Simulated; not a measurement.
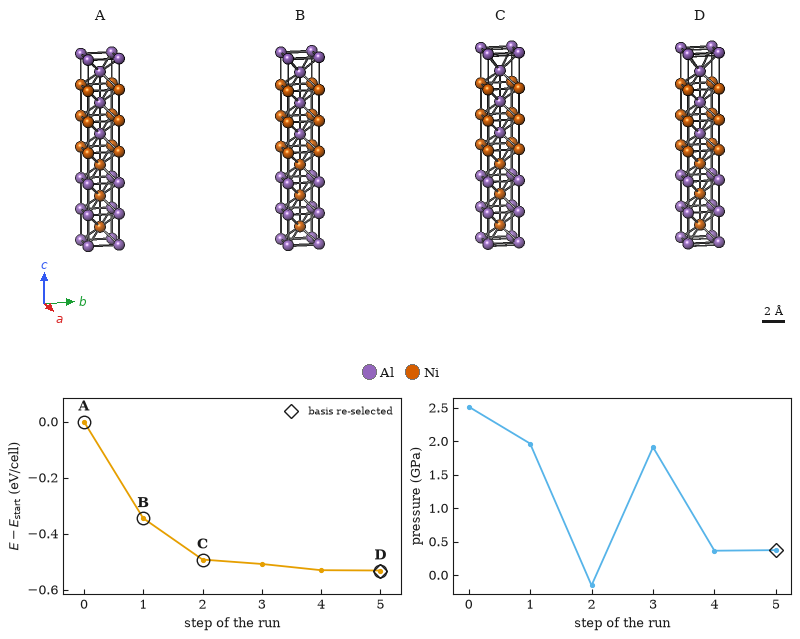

Frames of a relaxation of an interface cell of composition AlNi, marked on the history of the run. A ball-and-stick model of the cell of the calculation, seen slightly off an axis.

Case: antiphase boundary on (0 0 1), species swapped.

The calculation used DFT PBE, scalar-relativistic, plane waves, PAW. (plane-wave cutoff 420 eV; k-point mesh 12 × 12 × 2; occupations gaussian; smearing width 0.1 eV; no spin polarisation; cell relaxed at fixed a, b, alpha, beta, gamma; force threshold 0.02 eV/Å; at most 45 steps)

Q: Describe the path.

A: The largest moves relative to the cell, 0.25 Å, are those of Al atoms. By element the largest moves are Al 0.25 Å, Ni 0.17 Å. The drawn cell changes as follows: a = b unchanged at 2.893 Å, c 17.359 → 17.658 Å (+1.7 %); the volume changes by +1.7 %. Near-neighbour distances that change, for instance: Al–Al 2.505 → 2.840 Å, Al–Ni 2.893 → 2.799 Å, Ni–Ni 2.893 → 2.807 Å, Al–Ni 2.505 → 2.431 Å. Over 4 accepted moves (5 points after the start) the energy falls by 0.532 eV per cell of the calculation. Largest force component: 2.3 eV/Å at the start, 0.012 eV/Å at the end. The pressure goes from 2.52 to 0.37 GPa. The SCF was repeated once at an unchanged geometry on a basis and grid sized afresh for the cell, which shifted the energy by 1.1 meV per cell of the calculation at most. Energy changes below include the shifts from bases selected anew. From step 0 to 1: Al atoms move most (0.09 Å), volume +0.2 %, energy −0.345 eV per cell of the calculation. From step 1 to 2: Al atoms move most (0.12 Å), volume +1.7 %, energy −0.148 eV per cell of the calculation. From step 2 to 5: Al atoms move most (0.06 Å), volume −0.2 %, energy −39.1 meV per cell of the calculation.

| step | E − E(0), meV/atom | largest force component, eV/Å | pressure, GPa | volume, Å³/atom | note |
| --- | --- | --- | --- | --- | --- |
| 0 | 0.00 | 2.3089 | 2.52 | 12.107 |  |
| 1 | -28.75 | 1.1363 | 1.96 | 12.131 |  |
| 2 | -41.05 | 0.3914 | -0.16 | 12.344 |  |
| 3 | -42.36 | 0.3364 | 1.91 | 12.216 |  |
| 4 | -44.21 | 0.0117 | 0.36 | 12.316 |  |
| 5 | -44.31 | 0.0118 | 0.37 | 12.316 | same geometry, new basis |

A run of the PBE cell relaxation behind this (12 atoms in its input) needed 43 s on 4 threads of Intel Xeon 6975P-C (Granite Rapids), with a peak memory of 0.93 GiB. Launch command: `dft run input.yaml --threads 4 --pin off --max-ram 12288MiB --backend cpu --events-out ev --progress --plain --runs-dir out`. The host was shared with other jobs. The program was a development build.
